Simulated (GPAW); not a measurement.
# AlPt (P2_13) in GPAW: notebook

The runs below take AlPt through band structure, with PBEsol.

Everything below comes from runs of GPAW 26.7.0. Logs are shortened: lines on timing, memory, paths and dates and some standing lists are left out, and cuts for length are marked. The log counts tension as positive stress, the text compression.

## Step 1: The crystal as given

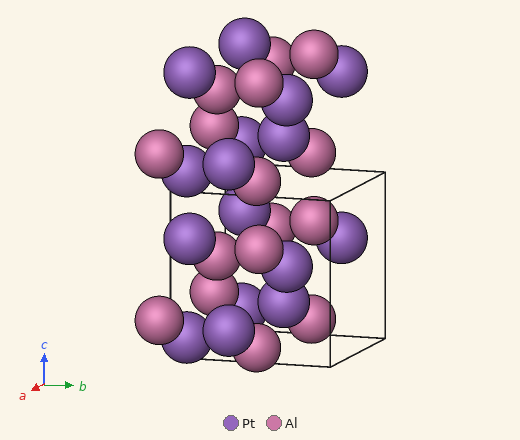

The structure, seen slightly off an axis (platinum purple, aluminium pink).

The cell is a database's computed one.

## Step 2: Band structure, PBEsol

run.py

```python
from ase import Atoms
from ase.dft.bandgap import bandgap
from ase.io import write
from ase.units import GPa
from gpaw import GPAW, PW, setup_paths

setup_paths.insert(0, '.')

atoms = Atoms(['Pt', 'Pt', 'Pt', 'Pt', 'Al', 'Al', 'Al', 'Al'],
              cell=[[4.87893207, 0.0, 0.0],
                    [0.0, 4.87893207, 0.0],
                    [0.0, 0.0, 4.87893207]],
              scaled_positions=[[0.84493694, 0.65506306, 0.34493694],
                                [0.65506306, 0.34493694, 0.84493694],
                                [0.34493694, 0.84493694, 0.65506306],
                                [0.15506306, 0.15506306, 0.15506306],
                                [0.1559679, 0.3440321, 0.6559679],
                                [0.3440321, 0.6559679, 0.1559679],
                                [0.6559679, 0.1559679, 0.3440321],
                                [0.8440321, 0.8440321, 0.8440321]],
              pbc=True)

calc = GPAW(mode=PW(600),
            xc='PBEsol',
            kpts={'size': (6, 6, 6), 'gamma': True},
            occupations={'name': 'fermi-dirac', 'width': 0.05},
            nbands=66,
            convergence={'density': 1e-05, 'energy': 1e-05},
            maxiter=150,
            txt='gpaw.txt')
atoms.calc = calc
energy = atoms.get_potential_energy()
forces = atoms.get_forces()
stress = atoms.get_stress()
calc.write('gs.gpw')
write('result.traj', atoms)
print(f'Energy: {energy:.6f} eV')
print('Forces (eV/A):')
print(forces.round(4))
print('Stress (GPa):', (stress / GPa).round(3))
print('Fermi level:', round(calc.get_fermi_level(), 4), 'eV')
print(f'Gap: {bandgap(calc)[0]:.4f} eV, direct: {bandgap(calc, direct=True)[0]:.4f} eV')

path = atoms.cell.bandpath('GXMGRX,MR', npoints=60, eps=1e-4)
bs_calc = calc.fixed_density(kpts=path, symmetry='off', nbands=94,
                             convergence={'bands': 'CBM+6.0', 'eigenstates': 1e-6}, txt='bands.txt')
bs = bs_calc.band_structure()
bs.write('bs.json')
print(f'Gap on the path: {bandgap(bs_calc)[0]:.4f} eV')
```

Potentials or basis: PAW data sets generated in the run's folder for this functional, pw.

The run is started by

```
> gpaw-setup -f PBEsol Al Pt
> OMP_NUM_THREADS=1 python run.py
```

gpaw.txt:

```text
__  _  _
 | _ |_)|_||  |
 |__||  | ||/\| - 26.7.0

Input parameters:
  mode=PW(ecut=600.0),
  convergence={'density': 1e-05, 'energy': 1e-05},
  kpts=MonkhorstPack(size=(6, 6, 6), gamma=True),
  maxiter=150,
  nbands=66,
  occupations=Occupations(name='fermi-dirac', width=0.05),
  xc=XC(name='PBEsol')

Diagonalizing LCAO Hamiltonian
Converting LCAO to pw mode
    .-----------.
   /|         Al|
  / |           |
 *  |   PtPt    |
 |  Al          |
 |  |        Pt |
 |  .--AlAl-----.
 | /           /
 |/Pt         /
 *-----------*

Atoms  # Å, Bohr magnetons
|   | symbol |        x |        y |        z |    initial magnetic moments |
|---|--------|----------|----------|----------|-----------------------------|
| 0 |     Pt | 4.122390 | 3.196008 | 1.682924 | ( 0.0000,  0.0000,  0.0000) |
| 1 |     Pt | 3.196008 | 1.682924 | 4.122390 | ( 0.0000,  0.0000,  0.0000) |
| 2 |     Pt | 1.682924 | 4.122390 | 3.196008 | ( 0.0000,  0.0000,  0.0000) |
| 3 |     Pt | 0.756542 | 0.756542 | 0.756542 | ( 0.0000,  0.0000,  0.0000) |
| 4 |     Al | 0.760957 | 1.678509 | 3.200423 | ( 0.0000,  0.0000,  0.0000) |
| 5 |     Al | 1.678509 | 3.200423 | 0.760957 | ( 0.0000,  0.0000,  0.0000) |
| 6 |     Al | 3.200423 | 0.760957 | 1.678509 | ( 0.0000,  0.0000,  0.0000) |
| 7 |     Al | 4.117975 | 4.117975 | 4.117975 | ( 0.0000,  0.0000,  0.0000) |

Unit cell  # Å
| periodic |        x |        y |        z |  lengths |    angles |
|----------|----------|----------|----------|----------|-----------|
|      yes | 4.878932 | 0.000000 | 0.000000 | 4.878932 | 90.000000 |
|      yes | 0.000000 | 4.878932 | 0.000000 | 4.878932 | 90.000000 |
|      yes | 0.000000 | 0.000000 | 4.878932 | 4.878932 | 90.000000 |

Number of symmetries: 3
Symmetry operations  # r_c * U_cc + t_c -> r_c
|   | kind |            matrix            |
|---|------|------------------------------|
| 0 |  E   |  1, 0, 0,  0, 1, 0,  0, 0, 1 |
| 1 |  C3  |  0, 1, 0,  0, 0, 1,  1, 0, 0 |
| 2 |  C3  |  0, 0, 1,  1, 0, 0,  0, 1, 0 |

BZ-sampling:
  Number of BZ points: 216
  Number of IBZ points: 40

  Monkhorst-Pack size: [6, 6, 6]
  Monkhorst-Pack shift: [0.08333333333333333, 0.08333333333333333, 0.08333333333333333]

K-points  # in reciprocal-cell coordinates
|     |                                coordinates |     weight |
|-----|--------------------------------------------|------------|
|   0 | (  0.00000000,   0.00000000,   0.00000000) | 0.00462963 |
|   1 | (  0.16666667,   0.00000000,  -0.16666667) | 0.02777778 |
|   2 | (  0.16666667,   0.00000000,   0.00000000) | 0.02777778 |
|   3 | (  0.16666667,   0.16666667,  -0.16666667) | 0.02777778 |
|   4 | (  0.16666667,   0.16666667,   0.00000000) | 0.02777778 |
|   5 | (  0.16666667,   0.16666667,   0.16666667) | 0.00925926 |
|   6 | (  0.33333333,  -0.16666667,  -0.33333333) | 0.02777778 |
|   7 | (  0.33333333,  -0.16666667,  -0.16666667) | 0.02777778 |
|   8 | (  0.33333333,  -0.16666667,   0.00000000) | 0.02777778 |
|   9 | (  0.33333333,  -0.16666667,   0.16666667) | 0.02777778 |
| ... |                                            |            |
|  39 | (  0.50000000,   0.50000000,   0.50000000) | 0.00462963 |

Plane wave coefficients: 3912
Cutoff: 600.0 eV

Spin-components: 1 (collinear spins)
Bands:           66
Projectors:      44
Spin-degeneracy: 2
Datatype:        complex128

Parallelization:
  kpt:    1
  domain: 1
  band:   1

Density:
  Valence electrons: 76.0
  Components: 1
  Grid points: [28 28 28]
  Charge: 0.0  # |e|

Potential:
  Grid points: [28 28 28]

species:
  Pt:
    name:    Platinum
    Z:       78.0
    valence: 16
    core:    62
    charge:  0.0  # [|e|]
    compensation charges:
      type: gauss
      rc: 0.41  # [Å]
      lmax: 2
    cutoffs:
      filter: 2.26  # [Å]
      core: 2.26  # [Å]
    projectors
    | kind |    occ | energy [eV] | rcut [Å] |
    |------|--------|-------------|----------|
    |   6s |  1.000 |      -5.666 |    1.307 |
    |   5p |  6.000 |     -56.073 |    1.371 |
    |   6p |  0.000 |      -0.783 |    1.371 |
    |   5d |  9.000 |      -6.179 |    1.307 |
    |    s |        |      21.545 |    1.307 |
    |    d |        |      21.032 |    1.307 |

    Using partial waves for Pt as LCAO basis

  Al:
    name:    Aluminium
    Z:       13.0
    valence: 3
    core:    10
    charge:  0.0  # [|e|]
    compensation charges:
      type: gauss
      rc: 0.34  # [Å]
      lmax: 2
    cutoffs:
      filter: 1.91  # [Å]
      core: 2.36  # [Å]
    projectors
    | kind |    occ | energy [eV] | rcut [Å] |
    |------|--------|-------------|----------|
    |   3s |  2.000 |      -7.715 |    1.085 |
    |   3p |  1.000 |      -2.689 |    1.085 |
    |    s |        |      19.497 |    1.085 |
    |    p |        |      24.522 |    1.085 |
    |    d |        |       0.000 |    1.085 |

    Using partial waves for Al as LCAO basis

Reference energy: -2027302.874912  # eV

eigensolver:
  PPCG
  Converge bands: occupied
  niter=2

density mixing:
  MSR1-Mixer
  Pratt-step length: 0.05
  Maximum mixing coefficient: 0.75
  Old densities: 10
  SVD Regularization: 0.005
  Good broyden scale: 1.0
  Trust region scale: 1.0
  Backstep threshold: 4.0
  History deletion threshold: 6.0
  Fourier metric: weight=20.0, sigma=0.015

occupation numbers:
  Fermi-Dirac:
    width: 0.0500  # eV

poisson solver:
  ecut: 4800.0  # eV

xc functional:
  name: PBEsol with 2 nearest neighbor stencil

convergence criteria:
- Maximum integral of absolute [dens]ity change: 1e-05 electrons / valence electron
- Maximum [total energy] change in last 3 cyles: 1e-05 eV / valence electron
- Maximum integral of absolute [eigenst]ate change: 4e-08 eV^2 / valence electron
maximum number of iterations: 150

SCF iterations
|iter     | |      energy | eigst |  dens |
|---------|-|-------------|-------|-------|
|iter:   1| |  -56.770723 | +0.55 |       |
|iter:   2| |  -56.263957 | -1.43 | -1.05 |
|iter:   3| |  -56.142601 | -0.79 | -1.08 |
|iter:   4| |  -53.810041 | -1.58 | -1.19 |
|iter:   5| |  -53.764621 | -2.45 | -1.92 |
|iter:   6| |  -53.764990 | -3.48 | -2.56 |
|iter:   7| |  -53.763920 | -4.24 | -2.78 |
|iter:   8| |  -53.764670 | -4.30 | -3.09 |
|iter:   9| |  -53.764713 | -5.51 | -3.84 |
|iter:  10| |  -53.764718c| -6.32 | -4.23 |
|iter:  11| |  -53.764719c| -6.79 | -4.66 |
|iter:  12| |  -53.764719c| -7.60c| -5.26c|

Converged in 12 steps
Energy contributions relative to reference atoms: (reference = -2027302.874912)

Energy contributions:
  Kinetic:          -8.618394
  Coulomb:           7.902280
  Zero:             -2.076697
  External:          0.000000
  Xc:              -50.966049
  Entropy:          -0.011721
  Spinorbit:         0.000000
  ----------------------------
  Free energy:     -53.770580
  Extrapolated:    -53.764719

dipole moment: (0.000001, 0.000001, 0.000001)  # |e|*Ang

Fermi level: 10.395
Eigenvalues  # (at kpt = [0.000, 0.000, 0.000])
| band index |      eig [eV] | occ [0-2] |
|------------|---------------|-----------|
|          0 |       -42.697 |     2.000 |
|        ... |               |           |
|         31 |         8.289 |     2.000 |
|         32 |         8.289 |     2.000 |
|         33 |         8.621 |     2.000 |
|         34 |         8.621 |     2.000 |
|         35 |         8.621 |     2.000 |
|         36 |        10.133 |     1.990 |
[... 8 lines left out ...]
|         45 |        15.488 |     0.000 |
|         46 |        15.488 |     0.000 |
|        ... |               |           |
|         65 |        27.636 |     0.000 |

No gap
No difference between direct/indirect transitions

Forces  # eV/Ang
|        x |        y |        z |
|----------|----------|----------|
|  0.04656 | -0.04658 |  0.04647 |  # Pt   0
| -0.04658 |  0.04647 |  0.04656 |  # Pt   1
|  0.04647 |  0.04656 | -0.04658 |  # Pt   2
| -0.04648 | -0.04648 | -0.04648 |  # Pt   3
| -0.00124 |  0.00123 | -0.00126 |  # Al   4
|  0.00123 | -0.00126 | -0.00124 |  # Al   5
| -0.00126 | -0.00124 |  0.00123 |  # Al   6
|  0.00127 |  0.00127 |  0.00127 |  # Al   7

Stress tensor  # eV/Ang^3
|        x |        y |        z |
|----------|----------|----------|
| 0.003995 | 0.000000 | 0.000000 |
| 0.000000 | 0.003995 | 0.000000 |
| 0.000000 | 0.000000 | 0.003995 |

# Writing to gs.gpw (mode='')
```

bands.txt:

```text
Diagonalizing LCAO Hamiltonian
Converting LCAO to pw mode
convergence criteria:
- Maximum integral of absolute [eigenst]ate change: 1e-06 eV^2 / valence electron
maximum number of iterations: 150

SCF iterations
|iter     | |      energy | eigst |  dens |
|---------|-|-------------|-------|-------|
|iter:   1| |             | +0.90 |       |
[... 66 lines left out ...]
         [0.5       , 0.5       , 0.0625    ],
         [0.5       , 0.5       , 0.125     ],
         [0.5       , 0.5       , 0.1875    ],
         [0.5       , 0.5       , 0.25      ],
         [0.5       , 0.5       , 0.3125    ],
         [0.5       , 0.5       , 0.375     ],
         [0.5       , 0.5       , 0.4375    ],
         [0.5       , 0.5       , 0.5       ]])),
  maxiter=150,
  nbands=94,
  occupations=Occupations(name='fermi-dirac', width=0.05),
  symmetry=Symmetry(point_group=False, time_reversal=False),
  xc=XC(name='PBEsol')
```

Wall time 7.2 min (1 thread of Arm Neoverse V2, shared host); peak memory 0.86 GiB.

What came out:

```
Free energy             : -53.7706 eV
Pressure                : -0.6 GPa
Largest force           : 0.081 eV/Å
Band gap along the path : none (metal or under the smearing width)
```

Forces in eV/Å, atoms in the order of the input:
```
Pt   0.047 -0.047  0.046
Pt  -0.047  0.046  0.047
Pt   0.046  0.047 -0.047
Pt  -0.046 -0.046 -0.046
Al  -0.001  0.001 -0.001
Al   0.001 -0.001 -0.001
Al  -0.001 -0.001  0.001
Al   0.001  0.001  0.001
```

Levels at the corners of the path, in eV from the Fermi level:
```
point  band 36  band 37  band 38  band 39  band 40  band 41
    Γ    -1.77    -0.26    -0.26    -0.26     4.15     4.15
    X    -1.56    -0.71    -0.71     1.20     1.20     2.66
    M    -2.23     0.32     0.32     1.24     1.24     2.79
    Γ    -1.77    -0.26    -0.26    -0.26     4.15     4.15
    R    -2.53    -0.86    -0.86    -0.86    -0.86     6.49
    X    -1.56    -0.71    -0.71     1.20     1.20     2.66
    M    -2.23     0.32     0.32     1.24     1.24     2.79
    R    -2.53    -0.86    -0.86    -0.86    -0.86     6.49
```

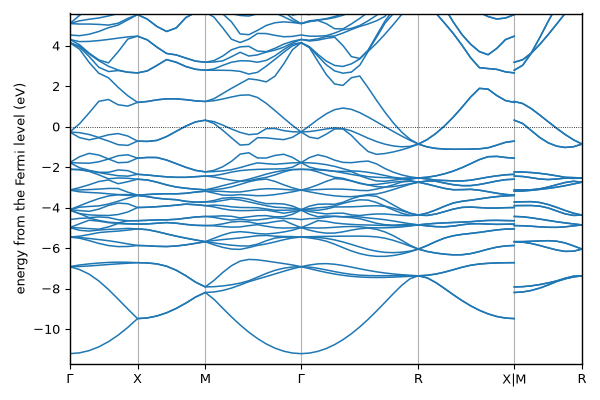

Bands along the path. Deeper bands lie below the picture.

Caveat: spin-orbit coupling is left out, which moves the levels of the heavy elements.

## Step 3: Band structure, PBEsol, spin-orbit coupling, no magnetisation

Changes to run.py since step 2:

```diff
@@ -1 +1,2 @@
+import numpy as np
 from ase import Atoms
@@ -5,2 +6,3 @@
 from gpaw import GPAW, PW, setup_paths
+from gpaw.spinorbit import soc_eigenstates
 
@@ -49 +51,7 @@
 print(f'Gap on the path: {bandgap(bs_calc)[0]:.4f} eV')
+
+soc = soc_eigenstates(bs_calc, theta=90, phi=0)
+np.savetxt('soc_bands.dat', soc.eigenvalues(), fmt='%.4f')
+mesh = soc_eigenstates('gs.gpw', theta=90, phi=0)
+np.savetxt('soc_mesh.dat', mesh.eigenvalues(), fmt='%.4f')
+print('Fermi level with spin-orbit coupling:', round(mesh.fermi_level, 4), 'eV')
```

Potentials or basis: PAW data sets generated in the run's folder for this functional, pw.

The run is started by

```
> gpaw-setup -f PBEsol Al Pt
> OMP_NUM_THREADS=1 python run.py
```

Run time: 7.3 min. Hardware: 1 thread of Arm Neoverse V2, shared host; peak memory 1.1 GiB.

Results (log left out):

| Item | Value |
| --- | --- |
| Free energy | -53.7706 eV |
| Pressure | -0.6 GPa |
| Largest force | 0.081 eV/Å |
| Band gap along the path | none (metal or under the smearing width) |

Forces in eV/Å, atoms in the order of the input:
```
Pt   0.047 -0.047  0.046
Pt  -0.047  0.046  0.047
Pt   0.046  0.047 -0.047
Pt  -0.046 -0.046 -0.046
Al  -0.001  0.001 -0.001
Al   0.001 -0.001 -0.001
Al  -0.001 -0.001  0.001
Al   0.001  0.001  0.001
```

Levels at the corners of the path, in eV from the Fermi level:
| point | band 72 | band 73 | band 74 | band 75 | band 76 | band 77 | band 78 | band 79 | band 80 | band 81 |
| --- | --- | --- | --- | --- | --- | --- | --- | --- | --- | --- |
| Γ | -1.58 | -0.45 | -0.45 | -0.24 | -0.24 | -0.24 | -0.24 | 3.94 | 3.94 | 3.94 |
| X | -1.55 | -0.92 | -0.92 | -0.57 | -0.57 | 1.07 | 1.07 | 1.19 | 1.19 | 2.45 |
| M | -2.15 | 0.23 | 0.23 | 0.23 | 0.23 | 1.16 | 1.16 | 1.16 | 1.16 | 2.67 |
| Γ | -1.58 | -0.45 | -0.45 | -0.24 | -0.24 | -0.24 | -0.24 | 3.94 | 3.94 | 3.94 |
| R | -2.12 | -1.07 | -1.07 | -0.80 | -0.79 | -0.79 | -0.79 | -0.79 | -0.79 | 6.12 |
| X | -1.55 | -0.92 | -0.92 | -0.57 | -0.57 | 1.07 | 1.07 | 1.19 | 1.19 | 2.45 |
| M | -2.15 | 0.23 | 0.23 | 0.23 | 0.23 | 1.16 | 1.16 | 1.16 | 1.16 | 2.67 |
| R | -2.12 | -1.07 | -1.07 | -0.80 | -0.79 | -0.79 | -0.79 | -0.79 | -0.79 | 6.12 |

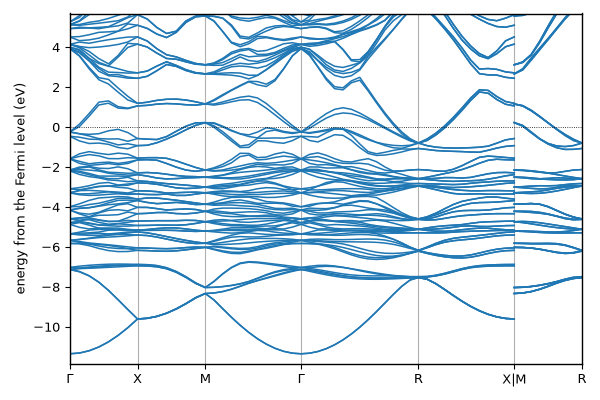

Bands along the path. Deeper bands lie below the picture.

Caveat: spin-orbit coupling was added after a scalar SCF, so levels and gaps hold it while energy, forces, pressure and moments don't; this program's spin-orbit splittings come out too wide for heavy elements.
